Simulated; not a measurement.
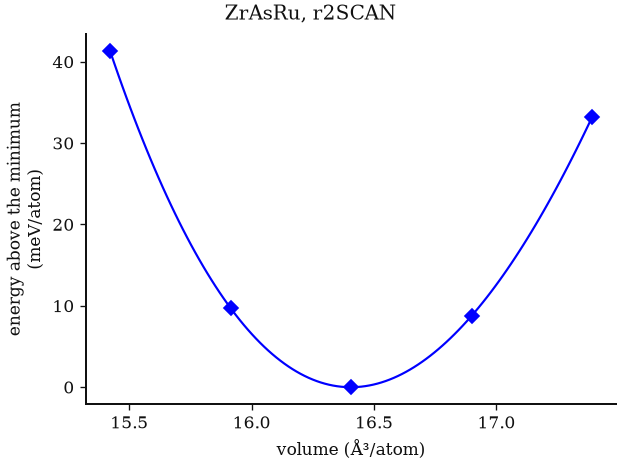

The figure shows the energy above the minimum against volume for ZrAsRu, space group P-62m (No. 189).

Structure:
```
Zr As Ru
1.0
     6.59005    0.00000    0.00000
    -3.29503    5.70715    0.00000
     0.00000    0.00000    3.92599
Zr As Ru
3 3 3
Direct
  0.41817 0.41817 0.50000
  0.58183 0.00000 0.50000
  0.00000 0.58183 0.50000
  0.00000 0.00000 0.50000
  0.66667 0.33333 0.00000
  0.33333 0.66667 0.00000
  0.00000 0.24412 0.00000
  0.24412 0.00000 0.00000
  0.75588 0.75588 0.00000
```

How it was computed, with an electronic-structure code: third-order Birch-Murnaghan fit to density functional energies at scaled volumes of the given relaxed cell, shape and atoms relaxed at each volume (as far as symmetry leaves them free); energies count from the fitted minimum; plane waves with PAW datasets, Γ-centred k mesh. Level: r2SCAN, no spin polarisation.

- wave cutoff: 500 eV
- k mesh: 6×6×10
- occupations: Gaussian
- smearing width: 0.1 eV

From this curve and the settings, what does the calculation give for the pressure at the same points?

The pressure falls from 14.27 GPa at volume 15.422 Å³/atom to −10.21 GPa at 17.391 Å³/atom, and changes sign near 16.41 Å³/atom.

```json
{"volume (Å³/atom)": "15.422", "pressure (GPa)": "14.27"}
{"volume (Å³/atom)": "15.914", "pressure (GPa)": "6.54"}
{"volume (Å³/atom)": "16.406", "pressure (GPa)": "0.00"}
{"volume (Å³/atom)": "16.899", "pressure (GPa)": "-5.53"}
{"volume (Å³/atom)": "17.391", "pressure (GPa)": "-10.21"}
```

Wall time of the runs with 9 atoms in the input, where recorded: r2SCAN fixed-volume relaxation (4 runs), 3.4 to 3.9 min each; r2SCAN cell relaxation, 4.3 min. They ran on 2 threads of Arm Neoverse V1. Launch command: `dft run input.yaml --threads 2 --pin off --max-ram 5120MiB --backend cpu --events-out ev --progress --plain --runs-dir out`. Each time covers all that its run computed. The hosts were shared, and the program was a development build.
